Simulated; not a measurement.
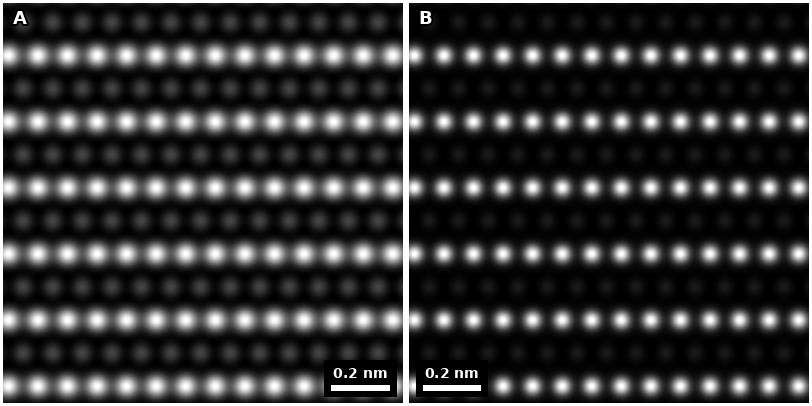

Two simulated images of the same area of ZnO (F-43m, No. 216) along [210], with a probe of 0.50 Å. One is incoherent Z contrast (Z^1.6 per atom), the other the projected potential of neutral atoms blurred by the probe (iDPC-like, thin sample). Brightness is counted from the darkest point of the image. Structure: a calculation's input that goes back to an entry of the Crystallography Open Database (an earlier step may have relaxed or displaced it).

Question: Which panel is which, and how can one tell?

Answer: B is the Z-contrast image and A the potential image. The columns of 1 O per repeat reach about 11 % of the brightest peak (1 Zn) in B but about 27 % in A, mainly since the potential grows much more slowly with atomic number.

The PBE single point behind this (2 atoms in its input) took 0.9 s on one thread (processor not recorded). The program was a development build.
